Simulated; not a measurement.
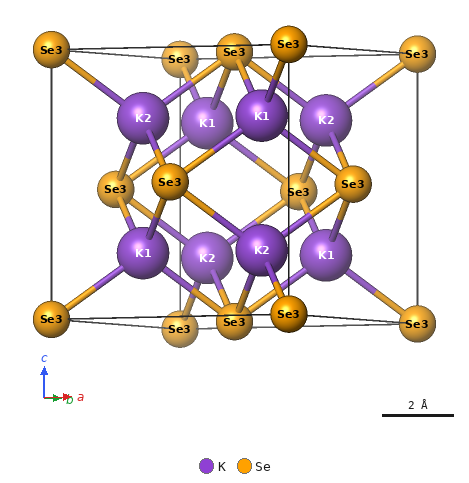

Fig. 1: The structure as given in the input (ball-and-stick view of the cell 4 times as large as that of the calculation, set on its symmetry axes, seen at an oblique angle; atoms are numbered from 1 in the order of the input). An atom can appear more than once, as a periodic image.

**Run report: K2Se, band-structure calculation (part 1 of 2)**

The run: band-structure calculation of K2Se (Fm-3m, 3 atoms in the cell). Method and program: DFT, HSE06, plane waves, PAW, no spin polarisation (unnamed code).

The structure derives from an entry of the Crystallography Open Database. The geometry comes from this level: r2SCAN (a point of a series of strains). Figures and captions count atoms from 1; the log counts them from 0 in places.

The program's output:
```
Warning: output.stress: scf.convergence.dr2_threshold = 1e-7 eV (the SCF's general default) is looser than the 3e-10 eV advised for a printed stress (1e-10 eV for each atom of the cell: 3). What an SCF threshold leaves in a stress goes as its square root, and in the free energy as the threshold itself, and one threshold admits the most on a small cell: of the crystals measured, under no hybrid functional and no lock of the moments, on runs that ended without the residual-converged pass, on stresses that held no estimate of that error, the worst erred by over 100 MPa in a component at 1e-7 eV an atom and by under 5 at 1e-10. Set scf.convergence.dr2_threshold to 3e-10 eV or tighter. The threshold is an SCF's pass mark: one that does not reach it within its budget of iterations ends unconverged, or closes short of it on a stop that the run arms, and scf.convergence.dr2_threshold's page says what that costs each kind of run
Warning: output.stress: scf.exx.energy_threshold = 1e-6 eV is looser than the 3e-8 eV advised for a stress under a hybrid functional (1e-8 eV for each atom of the cell: 3). Every SCF of the exchange loop can meet its threshold on dr2 while the loop round them stops early: no threshold on dr2 bounds what that leaves in the stress. Set scf.exx.energy_threshold to 3e-8 eV or tighter. The threshold is the loop's pass mark: a loop that does not reach it within its budget of cycles ends unconverged, and scf.exx.energy_threshold's page has the law
scf.n_extra_bands = 4 over 17 filled bands (N_el = 34.0): the run solves 21 bands
Engine: dft, aarch64-unknown-linux-gnu
Pseudopotentials: kind: paw
Pseudopotential: K, paw, valence charge 9, recommended cutoff 420 eV (normal), K.paw
Pseudopotential: Se, paw, valence charge 16, recommended cutoff 420 eV (normal), Se.paw
Functional definition: HSE06
  parameter a = 0.25
  parameter omega = 0.11/bohr
  exchange = pbe_x - a*pbe_x_sr(omega) + a*exact_x_sr(omega)
  correlation = pbe_c
davidson cushion auto → on  (no smearing: the cushion is to keep the highest requested band from converging to the state above it; pin scf.eigensolver.cushion to override)
Crystal: 3 atoms, lattice volume = 113.289 Å³
Basis set: ecut = 420 eV, 2229 PW (Γ), exchange–correlation on 80×80×80 points (8 copies of the dense FFT grid, shifted against one another)
Bands: 21, of which v1, the nominal top of the filled ones, is band 17 counted from 1 (16 counted from 0)
Symmetry: 48 space group operations
Space group: Fm-3m (ITA 225), of the structure as read, at distance tolerance 4.8e-5 Å
k-points: 8 of 64
Non-local potential: K, projectors of the file, l = 0: 3, l = 1: 2, l = 2: 2
Non-local potential: Se, projectors of the file, l = 0: 2, l = 1: 2, l = 2: 3, l = 3: 1
PAW form: soft (Blöchl's): semilocal exchange-correlation on the pseudo side does not see the compensation charge
PAW frozen core: K, regenerated for the run's functional, and the local potential with it (the file was generated under x = pbe(κ = 0.804, μ = 0.2195149727645171), c = pbe(β = 0.06672455060314922))
PAW frozen core: Se, regenerated for the run's functional, and the local potential with it (the file was generated under x = pbe(κ = 0.804, μ = 0.2195149727645171), c = pbe(β = 0.06672455060314922))
PAW one-centre angular grid: K, 110 points (default); XC on 64 Gauss nodes
PAW one-centre angular grid: Se, 590 points (default); XC on 64 Gauss nodes
Initial density: superposition of atomic densities (neutral atoms: chi_scale 0, normalization atom), corrected by the library's trained network
Initial wavefunctions: pseudopotential atomic-orbital guess
Functional: x = pbe(κ = 0.804, μ = 0.2195149727645171), c = pbe(β = 0.06672455060314922), warm-up for x = pbe(κ = 0.804, μ = 0.2195149727645171) + 0.25 (exact − pbe) at short range (hse, ω = 0.20786987370883472 Å⁻¹), c = pbe(β = 0.06672455060314922); HSE06 as pw.x's `hse` composes it (authors' and Libxc's form: `xc: wpbeh`)
SCF iter   1: F=—  HF=-8547.970367 eV  |F-HF|=—  |Δ(HF+E_count)|=         —  Δρ=5.29e-4  dr2=3.04e-4  ethr=1.77e-3  ⟨swp⟩=3.2  Hψ=1267  notcnv=0
preconditioner: auto → none  [insulator: Δε(μ)=2.164 eV  Ē_g=13.905 eV  n_scr=14 (ndim 8)  ℏωp=15.6 eV  f_vac=0.194]
iter 2 solved again at ethr=4.66e-8 eV; its pass at ethr=8.95e-7 eV (dr2=1.59e-5 eV) is discarded
SCF iter   2: F=-8547.970487 eV  HF=-8547.970438 eV  |F-HF|=4.95e-5  |Δ(HF+E_count)|=   7.07e-5  Δρ=1.39e-4  dr2=1.60e-5  ethr=4.66e-8  ⟨swp⟩=3.9  Hψ=1047  notcnv=0  defer=7
SCF 1 stopped early in 2 iterations: F = -8547.970487 eV  dr2 = 1.60e-5
  greatest PAW one-centre occupation: 1.000 electrons in one spin orbital (limit 2), on the Se atom at site 2 (counted from 0), in its partial waves of l = 2
Initial density: handed on by an earlier stage of this run
Initial wavefunctions: those handed on with the density
Functional: x = pbe(κ = 0.804, μ = 0.2195149727645171) + 0.25 (exact − pbe) at short range (hse, ω = 0.20786987370883472 Å⁻¹), c = pbe(β = 0.06672455060314922); HSE06 as pw.x's `hse` composes it (authors' and Libxc's form: `xc: wpbeh`)
Exchange kernel: α = 0.2500, screened, ω = 0.2079 Å⁻¹, Wigner–Seitz truncation, v(0) = 1045.8010 eV·Å³, q-mesh 4×4×4, nearest image of the exchange supercell L = 21.73 Å, pair-density grid 20×20×20, without the augmentation charges, whose exchange is taken in its separable form by FFT convolution over the k-point mesh (sized by the pseudopotential files, 30×30×30 at the most), smooth part of the exact exchange by density-matrix convolution
Frozen-core exchange: fock
SCF iter   1: F=—  HF=-8551.411359 eV  |F-HF|=—  |Δ(HF+E_count)|=         —  Δρ=2.33e-3  dr2=1.09e-2  ethr=4.72e-7  ⟨swp⟩=10.0  Hψ=995  notcnv=0
preconditioner: auto → none  [insulator: Δε(μ)=3.034 eV  Ē_g=15.634 eV  n_scr=14 (ndim 8)  ℏωp=15.6 eV  f_vac=0.193]
SCF iter   2: F=—  HF=-8551.404843 eV  |F-HF|=—  |Δ(HF+E_count)|=   6.52e-3  Δρ=1.53e-3  dr2=2.63e-3  ethr=4.72e-7  ⟨swp⟩=5.4  Hψ=697  notcnv=0
SCF iter   3: F=—  HF=-8551.404456 eV  |F-HF|=—  |Δ(HF+E_count)|=   3.87e-4  Δρ=5.98e-4  dr2=5.89e-4  ethr=4.72e-7  ⟨swp⟩=4.0  Hψ=473  notcnv=0
SCF iter   4: F=—  HF=-8551.409350 eV  |F-HF|=—  |Δ(HF+E_count)|=   4.89e-3  Δρ=4.00e-4  dr2=1.69e-4  ethr=4.72e-7  ⟨swp⟩=5.4  Hψ=680  notcnv=0
SCF iter   5: F=—  HF=-8551.409296 eV  |F-HF|=—  |Δ(HF+E_count)|=   5.40e-5  Δρ=1.45e-4  dr2=2.08e-5  ethr=4.72e-7  ⟨swp⟩=3.0  Hψ=397  notcnv=0
SCF iter   6: F=—  HF=-8551.409287 eV  |F-HF|=—  |Δ(HF+E_count)|=   9.21e-6  Δρ=2.48e-5  dr2=5.47e-6  ethr=4.75e-8  ⟨swp⟩=3.9  Hψ=486  notcnv=0
SCF iter   7: F=-8551.409347 eV  HF=-8551.409347 eV  |F-HF|=3.28e-7  |Δ(HF+E_count)|=   6.04e-5  Δρ=2.70e-5  dr2=1.25e-6  ethr=1.51e-9  ⟨swp⟩=6.6  Hψ=716  notcnv=0  defer=2
SCF 2 stopped early in 7 iterations: F = -8551.409347 eV  dr2 = 1.25e-6
hybrid outer 1: dexx = +5.611e-3 eV, tail = 4.20e-5 eV
Exchange kernel: α = 0.2500, screened, ω = 0.2079 Å⁻¹, Wigner–Seitz truncation, v(0) = 1045.8010 eV·Å³, q-mesh 4×4×4, nearest image of the exchange supercell L = 21.73 Å, pair-density grid 20×20×20, without the augmentation charges, whose exchange is taken in its separable form by FFT convolution over the k-point mesh (sized by the pseudopotential files, 30×30×30 at the most), smooth part of the exact exchange by density-matrix convolution
Frozen-core exchange: fock
SCF iter   1: F=—  HF=-8551.409542 eV  |F-HF|=—  |Δ(HF+E_count)|=         —  Δρ=3.86e-5  dr2=4.58e-7  ethr=6.17e-7  ⟨swp⟩=3.6  Hψ=403  notcnv=0
preconditioner: auto → none  [insulator: Δε(μ)=3.008 eV  Ē_g=15.645 eV  n_scr=14 (ndim 8)  ℏωp=15.6 eV  f_vac=0.204]
SCF iter   2: F=—  HF=-8551.409542 eV  |F-HF|=—  |Δ(HF+E_count)|=   1.36e-7  Δρ=9.84e-6  dr2=6.07e-8  ethr=1.28e-9  ⟨swp⟩=5.0  Hψ=605  notcnv=0
SCF iter   3: F=—  HF=-8551.409542 eV  |F-HF|=—  |Δ(HF+E_count)|=   4.23e-9  Δρ=2.55e-6  dr2=2.94e-8  ethr=1.10e-10  ⟨swp⟩=4.0  Hψ=492  notcnv=0
SCF iter   4: F=—  HF=-8551.409542 eV  |F-HF|=—  |Δ(HF+E_count)|=   1.80e-7  Δρ=3.17e-6  dr2=1.71e-8  ethr=1.82e-11  ⟨swp⟩=6.0  Hψ=669  notcnv=0  defer=4
SCF iter   5: F=-8551.409542 eV  HF=-8551.409542 eV  |F-HF|=2.00e-11  |Δ(HF+E_count)|=   6.23e-9  Δρ=2.33e-7  dr2=1.38e-10  ethr=1.82e-11  ⟨swp⟩=3.8  Hψ=452  notcnv=0
SCF 3 converged in 5 iterations: F = -8551.409542 eV  dr2 = 1.38e-10
  Residual-converged pass: ⟨swp⟩=2.5  Hψ=349  notcnv=0  max |occ|·‖R‖ = 2.3e-6 eV (tolerance 2.4e-6 eV)  dr2=1.41e-10  dr2_onsite=7.76e-11  max |Δocc| = 0.0e0
```

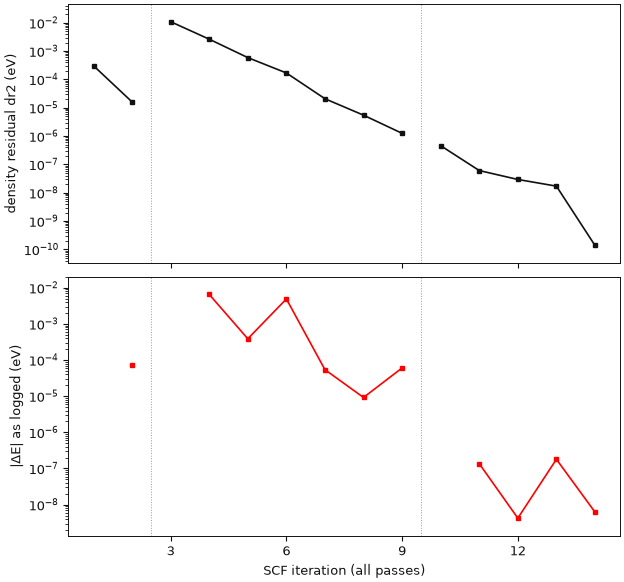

Fig. 2: Convergence of the self-consistent field: density residual dr2 and size of the energy change against the SCF iteration. The run starts with a semilocal functional; after that each stretch between dotted lines is one SCF of the hybrid functional between two exact rebuilds of the exchange operator by the outer loop. Early passes are stopped at a loose threshold. The passes take 2, 7 and 5 iterations.

```
hybrid outer 2: dexx = +2.838e-7 eV, tail = 9.82e-9 eV, Δε = 2.18e-3 eV (about 6.44e-5 eV left of the loop's levels)
NSCF: frozen V_eff on 7 k-points
hybrid SCF converged: 2 outer / 12 inner (+2 warm-up), last move |dexx| = 2.84e-7 eV, tail = 9.82e-9 eV
Stability not checked: this state was not tested for a lower state beside it, because the functional holds exact exchange (a hybrid, or Hartree-Fock), whose exchange loop this test does not read (fock_operator; see scf.lower_state_search)
Free energy (F): -8551.409542 eV
Frozen-core exchange: fock
Harris-Foulkes:  -8551.409542 eV  (|F-HF|=2.00e-11)
Internal energy: -8551.409542 eV  (E = F + TS)
E sigma→0 (E₀):  -8551.409542 eV
Fermi energy:    2.174060 eV
--- Per-component energies (eV) ---
  E_band       = -725.721260
  E_kinetic    = 627.508000
  E_local      = -4285.895383  (includes V_loc(G=0)·N_el)
  E_nonlocal   = -571.165746
  E_hartree    = 1926.576112
  E_xc         = -300.567669
  E_vxc        = -341.263402  (∫ρ·V_xc dr)
  E_exx        = -116.349157  (= α·E_x^exact, valence–valence)
  E_paw        = -3435.278264  (= ΣΔE_a)
  E_vpaw       = 224.641896  (= ΣTr[D̂ρ^β])
  E_aug_tail   = -0.000591  (compensation charges beyond the density's cutoff)
  E_ewald      = -2394.883610
  E_core_change = -1.353235  (= ΣΔE_core)
  E_smearing   = -0.000000  (= −TS)
  E_closure    = -0.000000  (closes the sum)
  Σ components = -8551.409542   (vs F -8551.409542, Δ=-1.82e-12)
--- Forces (eV/Å), atoms counted from 1 ---
  atom   1  K      0.00000000     0.00000000    -0.00000000
  atom   2  K     -0.00000000     0.00000000    -0.00000000
  atom   3  Se    -0.00000000     0.00000000     0.00000000
  max |Σ_I F_I| component: 1.85e-17 eV/Å
--- Stress (GPa, compression-positive) ---
        0.154581       0.000000      -0.000000
        0.000000       0.154581       0.000000
        0.000000      -0.000000       0.154581
  P = ⅓ Tr σ = 0.1546 GPa (1.546 kbar)
--- Band table (eV; the first three rows and the last of 8) ---
  k-point 0: bands = ["-46.1570", "-46.1570", "-46.1570", "-46.1555", "-46.1555", "-29.5566", "-29.5006", "-11.7763", "-11.7763", "-11.7763", "-11.5967", "-11.5967", "-11.5967", "-8.7293", "2.0550", "2.0550", "2.0550", "5.1821", "8.6367", "8.6367", "10.6900"]
  k-point 1: bands = ["-46.1570", "-46.1570", "-46.1570", "-46.1555", "-46.1555", "-29.5480", "-29.5085", "-11.7724", "-11.7532", "-11.7532", "-11.6645", "-11.6259", "-11.6259", "-8.6316", "1.7026", "2.1029", "2.1029", "6.2662", "8.6427", "8.6427", "9.4252"]
  k-point 2: bands = ["-46.1570", "-46.1570", "-46.1569", "-46.1555", "-46.1555", "-29.5279", "-29.5279", "-11.7890", "-11.7067", "-11.6982", "-11.6982", "-11.6870", "-11.6870", "-8.5403", "1.4957", "2.1508", "2.1508", "7.6535", "7.8015", "8.7477", "8.7477"]
  k-point 7: bands = ["-46.1570", "-46.1570", "-46.1570", "-46.1555", "-46.1554", "-29.5276", "-29.5276", "-11.9376", "-11.8451", "-11.6992", "-11.6992", "-11.5573", "-11.5555", "-8.4916", "1.7697", "1.7697", "2.1538", "6.6672", "8.8016", "8.8016", "9.5009"]
```

Time and hardware: the HSE06 single point behind this (3 atoms in its input) needed 27 s on 4 threads of Arm Neoverse V2, with a peak memory of 1.3 GiB. Launch command: `dft run input.yaml --threads 4 --pin off --max-ram 4608MiB --backend cpu --events-out ev --progress --plain --runs-dir out`. The host was shared, and the unnamed code was a development build.
